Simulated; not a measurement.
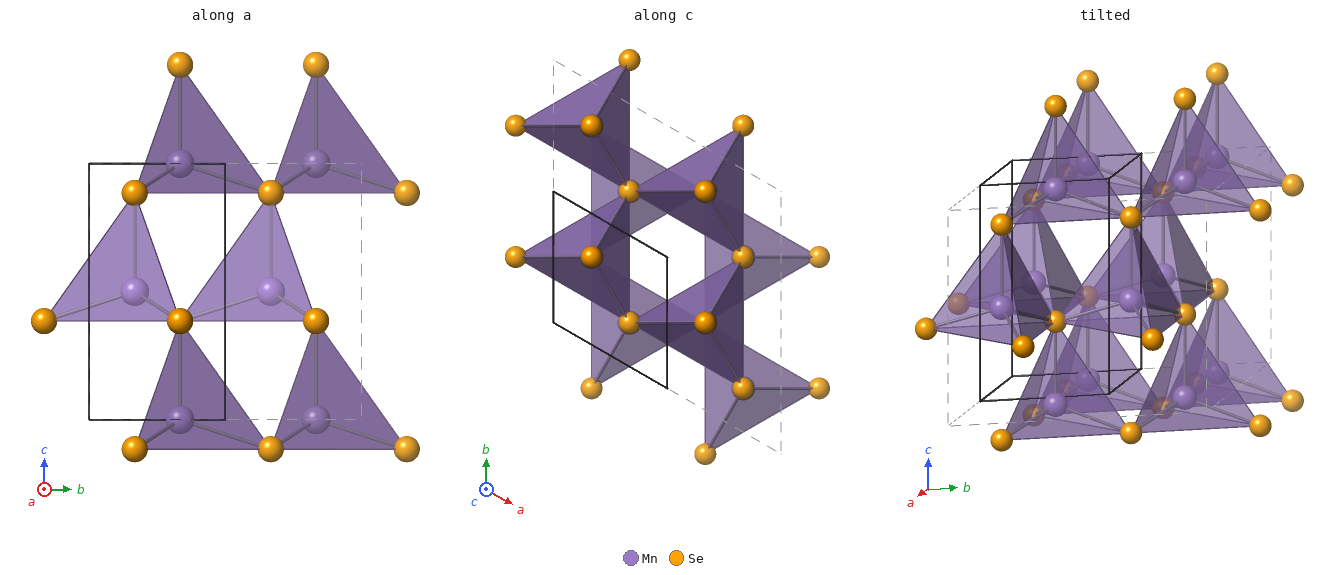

The structure above is drawn in polyhedral style and viewed along the a axis, along the c axis and slightly off an axis. The solid frame is a single conventional unit cell within a 2×2×1 block. A few atoms beyond the faces are included. Cell: a = 4.120 Å, b = 4.120 Å, c = 6.720 Å, α = 90.00°, β = 90.00°, γ = 120.00°.

Explain the picture.

- It has the composition MnSe.
- Space group: P6_3mc (No. 186). Lattice: primitive hexagonal.
- The structure is of the kind named wurtzite.
- Cell content: 2 Mn, 2 Se, that is 2 formula units.
- The polyhedra are MnSe4 tetrahedra; they share corners.
- Each Mn atom is coordinated by four Se in a tetrahedral arrangement at about 2.5 to 2.6 Å. Se is linked to four Mn in a tetrahedral arrangement at about 2.5 to 2.6 Å.
- The bonds build a three-dimensional framework.

It derives from a structure as deposited in the Crystallography Open Database. Earlier steps of the study may have refined or changed the cell and positions. An electronic-structure calculation with the program was run on it.

Cost: the PBE single point behind this (4 atoms in its input) took 7.6 s of wall time on one thread (processor not recorded). The command was `dft run input.yaml --threads 1 --pin off --max-ram 1331MiB --backend cpu --events-out ev --progress --plain --runs-dir out`. The program was a development build.
